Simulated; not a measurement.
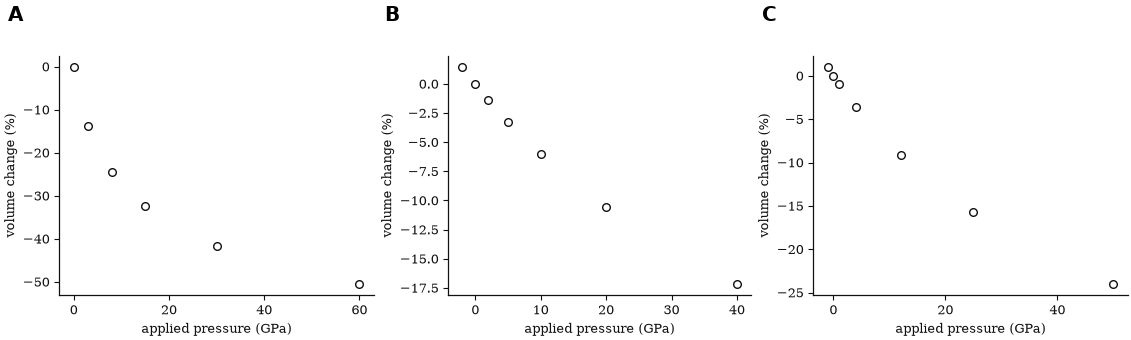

Each panel shows the volume change against applied pressure for one of these solids: CaCu₂Si₂, I4/mmm (No. 139), 16.0 Å³/atom; CsAu, Pm-3m (No. 221), 39.1 Å³/atom; YSi₂Pd₂, I4/mmm (No. 139), 17.0 Å³/atom.

Calculation: volume, enthalpy and cell of a crystal along a series of hydrostatic pressures at zero temperature, keeping its symmetry; changes are against the given cell; the k mesh follows the cell and the gap; plane waves with PAW datasets, Γ-centred k mesh; energies extrapolated to zero smearing. Level: r2SCAN, no spin polarisation.

### Match the panels to the solids.

A is CsAu (volume change from −50.54 % to 0.00 %); B is YSi₂Pd₂ (volume change from −17.18 % to 1.48 %); C is CaCu₂Si₂ (volume change from −24.03 % to 1.06 %).

For CsAu, limits of the calculation: a crossing between the sampled k points may be missed; narrow smearing for a metal.

Time and hardware: 20 timed runs behind this (inputs of 2 to 5 atoms) took 19 s to 8.7 min of wall time each (median 4.2 min), on one thread of various Arm Neoverse and Intel Xeon processors. The hosts were shared with other jobs. The program was a development build.
